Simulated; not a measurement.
**What a change does: single-point calculation on LiH**

System: LiH (R3m, 2 atoms in the cell).
Method of run 1: DFT PBE, scalar-relativistic, plane waves, PAW, no spin polarisation.

The structure derives from an entry of the Crystallography Open Database. Text and figures count atoms from 1; the logs count them from 0 in places.

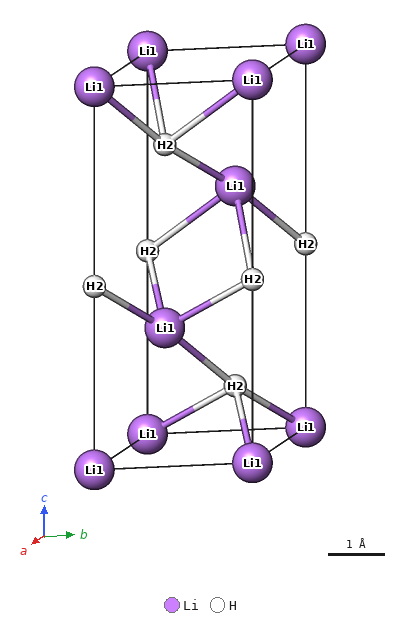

Fig. 1: The input geometry (ball-and-stick view of the cell 3 times as large as that of the calculation, set on its symmetry axes, seen slightly off an axis; atoms are numbered from 1 in the order of the input). An atom can appear more than once, as a periodic image.

Input file, run 1:
```yaml
crystal:
  lattice:
    - [0.0, 2.0325, 2.0325]
    - [2.0325, 0.0, 2.0325]
    - [2.0325, 2.0325, 0.0]
  atoms:
    - { symbol: Li, position: [0.0, 0.0, 0.0] }
    - { symbol: H, position: [0.521304438, 0.521304438, 0.521304438] }
basis:
  ecutwfc: 420
kpoints:
  mp_grid: { grid: [10, 10, 10] }
hamiltonian:
  xc: pbe
scf:
  occupations: { method: gaussian, width: 0.05 }
output:
  forces: true
  stress: true
  eigenvalues: true
```

Launched with:
```bash
dft run input.yaml --threads 1 --pin off --max-ram 2560MiB --backend cpu --events-out ev --progress --plain --runs-dir out
```

Hardware: 1 thread of Intel Xeon @ 2.50GHz (Skylake/Cascade Lake), 32 GiB of memory available, shared host.

Output, shortened to warnings, some set-up lines, iterations and results (run 1):
```
Basis set: ecut = 420 eV, 331 PW (Γ), exchange–correlation on 40×40×40 points (8 copies of the dense FFT grid, shifted against one another)
Symmetry: 6 space group operations
k-points: 116 of 1000 (time reversal used)
Initial density: superposition of atomic densities (neutral atoms: chi_scale 0, normalization atom), corrected by the library's trained network
[...]
SCF iter   1: F=—  HF=-221.377742 eV  |F-HF|=—  |Δ(HF+E_count)|=         —  Δρ=1.08e-3  dr2=1.29e-4  ethr=1.77e-3  ⟨swp⟩=4.8  Hψ=5557  notcnv=0
SCF iter   2: F=—  HF=-221.377758 eV  |F-HF|=—  |Δ(HF+E_count)|=   1.56e-5  Δρ=4.51e-4  dr2=2.17e-5  ethr=3.23e-6  ⟨swp⟩=1.6  Hψ=1692  notcnv=0
SCF iter   3: F=—  HF=-221.377771 eV  |F-HF|=—  |Δ(HF+E_count)|=   1.28e-5  Δρ=5.35e-5  dr2=3.42e-7  ethr=5.42e-7  ⟨swp⟩=2.0  Hψ=812  notcnv=0
SCF iter   4: F=-221.377771 eV  HF=-221.377771 eV  |F-HF|=2.63e-9  |Δ(HF+E_count)|=   5.84e-7  Δρ=7.12e-6  dr2=4.52e-9  ethr=8.56e-9  ⟨swp⟩=2.0  Hψ=812  notcnv=0
SCF iter   5: F=-221.377771 eV  HF=-221.377771 eV  |F-HF|=2.12e-11  |Δ(HF+E_count)|=   3.95e-9  Δρ=9.72e-7  dr2=1.54e-10  ethr=1.13e-10  ⟨swp⟩=2.0  Hψ=813  notcnv=0
SCF iter   6: F=-221.377771 eV  HF=-221.377771 eV  |F-HF|=2.84e-13  |Δ(HF+E_count)|=  1.39e-12  Δρ=9.12e-8  dr2=1.31e-12  ethr=3.86e-12  ⟨swp⟩=1.0  Hψ=1856  notcnv=0
SCF 1 converged in 6 iterations: F = -221.377771 eV  dr2 = 1.31e-12
SCF converged after 6 iterations
Free energy (F): -221.377771 eV
Harris-Foulkes:  -221.377771 eV  (|F-HF|=2.84e-13)
Internal energy: -221.377771 eV  (E = F + TS)
E sigma→0 (E₀):  -221.377771 eV
Fermi energy:    2.032799 eV
--- Per-component energies (eV) ---
  E_band       = -90.963528
  E_kinetic    = 35.713044
  E_local      = -126.431450  (includes V_loc(G=0)·N_el)
  E_nonlocal   = -31.761691
  E_hartree    = 35.417418
  E_xc         = -20.108032
  E_vxc        = -25.953127  (∫ρ·V_xc dr)
  E_paw        = -21.539284  (= ΣΔE_a)
  E_vpaw       = -13.364069  (= ΣTr[D̂ρ^β])
  E_aug_tail   = -0.001071  (compensation charges beyond the density's cutoff)
  E_ewald      = -92.666705
  E_smearing   = -0.000000  (= −TS)
  E_closure    = 0.000000  (closes the sum)
  Σ components = -221.377771   (vs F -221.377771, Δ=0.00e0)
--- Forces (eV/Å), atoms counted from 1 ---
  atom   1  Li     0.08162862     0.08162862     0.08162862
  atom   2  H     -0.08162870    -0.08162870    -0.08162870
  max |Σ_I F_I| component: 8.12e-8 eV/Å
--- Stress (GPa, compression-positive) ---
       -1.147043      -0.052174      -0.052174
       -0.052174      -1.147043      -0.052174
       -0.052174      -0.052174      -1.147043
  P = ⅓ Tr σ = -1.1470 GPa (-11.470 kbar)
```

For run 2 the input was changed thus:
```diff
-    - { symbol: H, position: [0.521304438, 0.521304438, 0.521304438] }
+    - { symbol: H, position: [0.4715940827, 0.4715940827, 0.4715940827] }
+  write_density: true
+  write_potential: true
+  elf: true
+  volumetric_format: npy
```

How does run 2 compare with run 1?

With the same functional and potentials, run 2 lies 4.1 meV per atom higher. The gap on the mesh goes from 3.14 to 3.23 eV. The pressure goes from −1.15 to −0.91 GPa. The largest force goes from 0.141 to 0.187 eV/Å. The number of SCF iterations is the same.

Output, shortened to warnings, some set-up lines, iterations and results (run 2):
```
Basis set: ecut = 420 eV, 331 PW (Γ), exchange–correlation on 40×40×40 points (8 copies of the dense FFT grid, shifted against one another)
Symmetry: 6 space group operations
k-points: 116 of 1000 (time reversal used)
Initial density: superposition of atomic densities (neutral atoms: chi_scale 0, normalization atom), corrected by the library's trained network
[...]
SCF iter   1: F=—  HF=-221.369534 eV  |F-HF|=—  |Δ(HF+E_count)|=         —  Δρ=1.18e-3  dr2=1.70e-4  ethr=1.77e-3  ⟨swp⟩=4.8  Hψ=5557  notcnv=0
SCF iter   2: F=—  HF=-221.369534 eV  |F-HF|=—  |Δ(HF+E_count)|=   7.57e-8  Δρ=4.87e-4  dr2=2.88e-5  ethr=4.25e-6  ⟨swp⟩=1.4  Hψ=1669  notcnv=0
SCF iter   3: F=—  HF=-221.369548 eV  |F-HF|=—  |Δ(HF+E_count)|=   1.45e-5  Δρ=5.31e-5  dr2=3.37e-7  ethr=7.21e-7  ⟨swp⟩=2.0  Hψ=812  notcnv=0
SCF iter   4: F=-221.369549 eV  HF=-221.369549 eV  |F-HF|=4.17e-9  |Δ(HF+E_count)|=   5.06e-7  Δρ=7.56e-6  dr2=5.01e-9  ethr=8.44e-9  ⟨swp⟩=2.0  Hψ=812  notcnv=0
SCF iter   5: F=-221.369549 eV  HF=-221.369549 eV  |F-HF|=1.19e-12  |Δ(HF+E_count)|=   5.58e-9  Δρ=1.03e-6  dr2=1.67e-10  ethr=1.25e-10  ⟨swp⟩=2.0  Hψ=812  notcnv=0
SCF iter   6: F=-221.369549 eV  HF=-221.369549 eV  |F-HF|=5.97e-13  |Δ(HF+E_count)|=  2.59e-11  Δρ=8.68e-8  dr2=1.09e-12  ethr=4.18e-12  ⟨swp⟩=3.0  Hψ=2305  notcnv=0
SCF 1 converged in 6 iterations: F = -221.369549 eV  dr2 = 1.09e-12
SCF converged after 6 iterations
Free energy (F): -221.369549 eV
Harris-Foulkes:  -221.369549 eV  (|F-HF|=5.97e-13)
Internal energy: -221.369549 eV  (E = F + TS)
E sigma→0 (E₀):  -221.369549 eV
Fermi energy:    2.039748 eV
--- Per-component energies (eV) ---
  E_band       = -90.957672
  E_kinetic    = 35.758457
  E_local      = -126.645545  (includes V_loc(G=0)·N_el)
  E_nonlocal   = -31.753125
  E_hartree    = 35.508603
  E_xc         = -20.119525
  E_vxc        = -25.968067  (∫ρ·V_xc dr)
  E_paw        = -21.541893  (= ΣΔE_a)
  E_vpaw       = -13.365512  (= ΣTr[D̂ρ^β])
  E_aug_tail   = -0.001088  (compensation charges beyond the density's cutoff)
  E_ewald      = -92.575433
  E_smearing   = -0.000000  (= −TS)
  E_closure    = 0.000000  (closes the sum)
  Σ components = -221.369549   (vs F -221.369549, Δ=0.00e0)
--- Forces (eV/Å), atoms counted from 1 ---
  atom   1  Li    -0.10816884    -0.10816884    -0.10816884
  atom   2  H      0.10816900     0.10816900     0.10816900
  max |Σ_I F_I| component: 1.57e-7 eV/Å
--- Stress (GPa, compression-positive) ---
       -0.909311      -0.096435      -0.096435
       -0.096435      -0.909311      -0.096435
       -0.096435      -0.096435      -0.909311
  P = ⅓ Tr σ = -0.9093 GPa (-9.093 kbar)
```

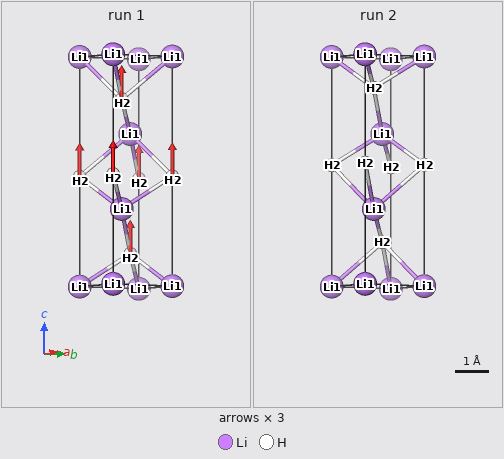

Fig. 2: The two input geometries at one scale (ball-and-stick view of the cell 3 times as large as that of the calculation, set on its symmetry axes, seen at an oblique angle). The red arrows on the first give the shifts of the atoms relative to the cell, magnified 3 times. The atom that moves furthest is H2 (0.35 Å). Li stays in place. The cell doesn't change. Among the contacts that change: Li1–H2 1.950 → 2.154 Å.

The two runs side by side:

```tsv
quantity	run 1	run 2
outcome	converged	converged
free energy per atom (eV)	−110.6889	−110.6848
gap on the mesh (eV)	3.14	3.23
pressure (GPa)	−1.15	−0.91
largest force (eV/Å)	0.141	0.187
SCF iterations	6	6
irreducible k-points	116	116
plane waves at Γ	331	331
wall time (shared host)	1.3 s	1.7 s
```
